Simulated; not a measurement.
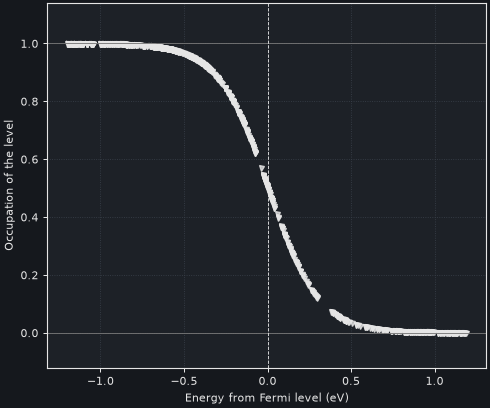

Occupations of the one-electron levels of the k mesh against their energy, from a run on NaFeO₂, space group R-3m, 4 atoms in the cell, with the program.

Which smearing scheme was used (Fermi-Dirac, Gaussian, Methfessel-Paxton or cold), and about what width?

Fermi-Dirac smearing with a width of 0.15 eV. The occupations stay between 0 and 1 and have long exponential tails; the slope at the Fermi level is 1/(4 × width).

The run behind this (4 atoms in its input) took 2 min (wall time) on one thread of Arm Neoverse V1. The host was shared, so the time is rough. The program was a development build.
